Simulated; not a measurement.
# Ti: 6 runs along one coordinate

System: Ti (Amm2, 3 atoms in the cell).
Method: DFT LDA, scalar-relativistic, plane waves, PAW, PAW set soft_1, no spin polarisation.

The 6 runs differ only in the geometry, by an even scaling of the cell at fixed fractional positions. The structure derives from a Materials Project entry.

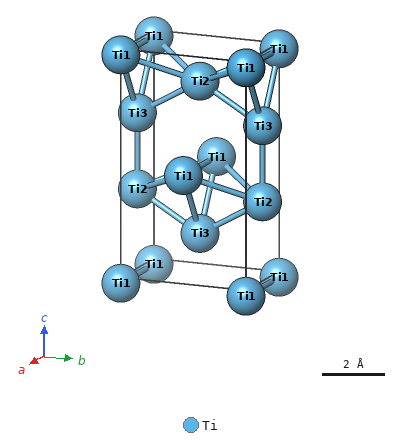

Figure 1. The structure of run 4 (ball-and-stick view of the cell 2 times as large as that of the calculation, set on its symmetry axes, seen slightly off an axis; atoms are numbered from 1 in the order of the input).

### Input of run 4
```yaml
crystal:
  lattice:
    - [4.4510581778, 0.0, 0.0]
    - [-2.2255290889, 3.8547294557, 0.0]
    - [0.0, 0.0, 2.770439276]
  atoms:
    - { symbol: Ti, position: [-0.0255530255, -0.051106051, 0.0] }
    - { symbol: Ti, position: [0.3461098461, 0.6922196921, 0.5] }
    - { symbol: Ti, position: [0.6794431794, 0.3588863588, 0.5] }
basis:
  ecutwfc: 520.0
kpoints:
  mp_grid: { grid: [12, 12, 14] }
hamiltonian:
  xc: lda
  pseudopotentials: { kind: paw, paw: { folder: soft_1 } }
scf:
  occupations: { method: gaussian, width: 0.15 }
output:
  forces: true
  stress: true
  eigenvalues: true
```

Command:
```bash
dft run input.yaml --threads 2 --pin off --max-ram 4096MiB --backend cpu --events-out ev --progress --plain --runs-dir out
```

Run 5 differs from it as follows:
```diff
-    - [4.4510581778, 0.0, 0.0]
-    - [-2.2255290889, 3.8547294557, 0.0]
-    - [0.0, 0.0, 2.770439276]
+    - [4.5253908494, 0.0, 0.0]
+    - [-2.2626954247, 3.9191034376, 0.0]
+    - [0.0, 0.0, 2.8167056119]
```

### Results, with one run withheld

```csv
run,volume per atom (Å³),"free energy per atom, from the lowest run given (meV)",pressure (GPa)
1,14.686,57.75,13.98
2,15.064,29.70,9.86
3,15.453,10.47,6.04
4,15.845,0.00,2.60
5,16.652,?,?
6,17.063,14.80,−6.01
```

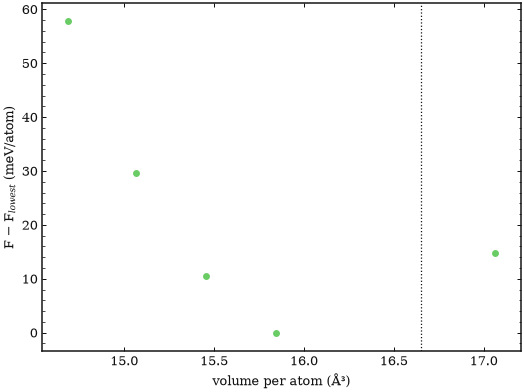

Figure 2. Free energy per atom of the runs given; the dotted line marks run 5.

Fit the runs given and predict run 5.

A cubic polynomial in V^(−2/3) (the Birch–Murnaghan form), fitted to the 5 runs given, misses them by at most 0.01 meV per atom. With x = V^(−2/3) − 0.16026 Å⁻², it reads F = 5.9407 + 4387.2 x + 5.6002e+05 x² − 8.8934e+05 x³ (meV per atom). At run 5 it gives 2.65 meV per atom, and the run itself gives 2.64. The slope of the fit gives a pressure −dF/dV of −3.42 GPa there, and the run prints −3.42 GPa. The fit has its minimum at 16.171 Å³ per atom, where V d²F/dV² gives 123 GPa. Cell shape and fractional positions are held, so this is the stiffness under even scaling; the relaxed bulk modulus wasn't computed.

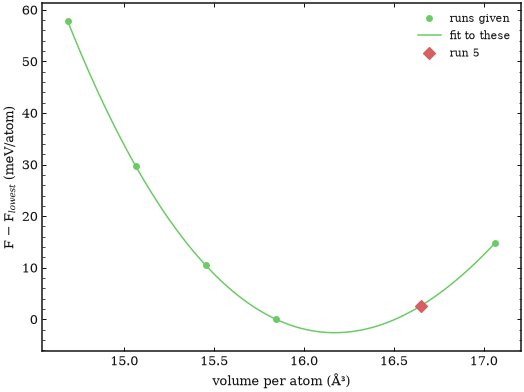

Figure 3. The fit and the withheld run.

### Output, shortened to warnings, some set-up lines, iterations and results (run 5)
```
Warning: [file] the record states the generating functional pbe (its physics header spells it `PBE`), which answers neither for hamiltonian.xc's functional nor for the lda family's — results may be inconsistent (PPs are generated against a specific XC)
Basis set: ecut = 520 eV, 1349 PW (Γ)
Symmetry: 4 space group operations
k-points: 344 of 2016 (time reversal used)
Initial density: superposition of atomic densities (chi_scale 0.1, normalization cell)
[...]
SCF iter   1: F=—  HF=-7351.591815 eV  |F-HF|=—  |Δ(HF+E_count)|=         —  Δρ=6.23e-2  dr2=2.32e0  ethr=3.10e-3  ⟨swp⟩=3.1  Hψ=26200  notcnv=0
SCF iter   2: F=—  HF=-7351.022572 eV  |F-HF|=—  |Δ(HF+E_count)|=   5.69e-1  Δρ=3.13e-2  dr2=6.90e-1  ethr=3.10e-3  ⟨swp⟩=2.1  Hψ=13641  notcnv=0
SCF iter   3: F=—  HF=-7350.825580 eV  |F-HF|=—  |Δ(HF+E_count)|=   1.97e-1  Δρ=6.54e-3  dr2=6.21e-2  ethr=1.92e-3  ⟨swp⟩=2.9  Hψ=13687  notcnv=0
SCF iter   4: F=—  HF=-7350.809860 eV  |F-HF|=—  |Δ(HF+E_count)|=   1.57e-2  Δρ=2.42e-3  dr2=5.83e-3  ethr=1.73e-4  ⟨swp⟩=2.0  Hψ=12348  notcnv=0
SCF iter   5: F=—  HF=-7350.808854 eV  |F-HF|=—  |Δ(HF+E_count)|=   1.01e-3  Δρ=5.55e-4  dr2=2.11e-4  ethr=1.62e-5  ⟨swp⟩=2.0  Hψ=9872  notcnv=0
SCF iter   6: F=—  HF=-7350.808882 eV  |F-HF|=—  |Δ(HF+E_count)|=   2.80e-5  Δρ=1.70e-4  dr2=2.88e-5  ethr=5.86e-7  ⟨swp⟩=2.6  Hψ=12067  notcnv=0
SCF iter   7: F=—  HF=-7350.808878 eV  |F-HF|=—  |Δ(HF+E_count)|=   4.22e-6  Δρ=4.25e-5  dr2=1.16e-6  ethr=8.01e-8  ⟨swp⟩=2.0  Hψ=11010  notcnv=0
SCF iter   8: F=—  HF=-7350.808879 eV  |F-HF|=—  |Δ(HF+E_count)|=   4.59e-7  Δρ=1.37e-5  dr2=1.12e-7  ethr=3.24e-9  ⟨swp⟩=2.8  Hψ=13495  notcnv=0
SCF iter   9: F=-7350.808879 eV  HF=-7350.808879 eV  |F-HF|=4.56e-9  |Δ(HF+E_count)|=  1.01e-10  Δρ=3.50e-6  dr2=5.51e-9  ethr=2.78e-10  ⟨swp⟩=4.1  Hψ=22923  notcnv=0
SCF 1 converged in 9 iterations: F = -7350.808879 eV  dr2 = 5.51e-9
SCF converged after 9 iterations
Free energy (F): -7350.808879 eV
Harris-Foulkes:  -7350.808879 eV  (|F-HF|=4.56e-9)
Internal energy: -7350.778276 eV  (E = F + TS)
E sigma→0 (E₀):  -7350.793577 eV
Entropy (-TS):   -0.030603 eV (-10.201 meV/atom)
Fermi energy:    13.506029 eV
--- Per-component energies (eV) ---
  E_band       = -454.547605
  E_kinetic    = 847.137764
  E_local      = -2615.224578  (includes V_loc(G=0)·N_el)
  E_nonlocal   = 195.669257
  E_hartree    = 1040.252587
  E_xc         = -346.103481
  E_vxc        = -436.064113  (∫ρ·V_xc dr)
  E_paw        = -2982.696973  (= ΣΔE_a)
  E_vpaw       = -526.568434  (= ΣTr[D̂ρ^β])
  E_aug_tail   = -0.000082  (compensation charges beyond the density's cutoff)
  E_ewald      = -3490.790623
  E_core_change = 0.977852  (= ΣΔE_core)
  E_smearing   = -0.030603  (= −TS)
  E_closure    = -0.000000  (closes the sum)
  Σ components = -7350.808879   (vs F -7350.808879, Δ=0.00e0)
--- Forces (eV/Å), atoms counted from 1 ---
  atom   1  Ti     0.00000000     1.32556843     0.00000000
  atom   2  Ti     0.00000000    -0.38950164     0.00000000
  atom   3  Ti     0.00000000    -0.93604589     0.00000000
  max |Σ_I F_I| component: 2.09e-5 eV/Å
--- Stress (GPa, compression-positive) ---
       -3.425830       0.000000       0.000000
        0.000000      -1.381738       0.000000
        0.000000       0.000000      -5.459531
  P = ⅓ Tr σ = -3.4224 GPa (-34.224 kbar)
```

Warnings of the run: the PAW datasets were made with another functional.

Timing: 6 timed runs behind this (LDA single point; inputs of 3 atoms) needed 44 to 49 s of wall time each (median 45 s), on 2 threads of Arm Neoverse N1. The hosts were shared, so the times are rough. The program was a development build.
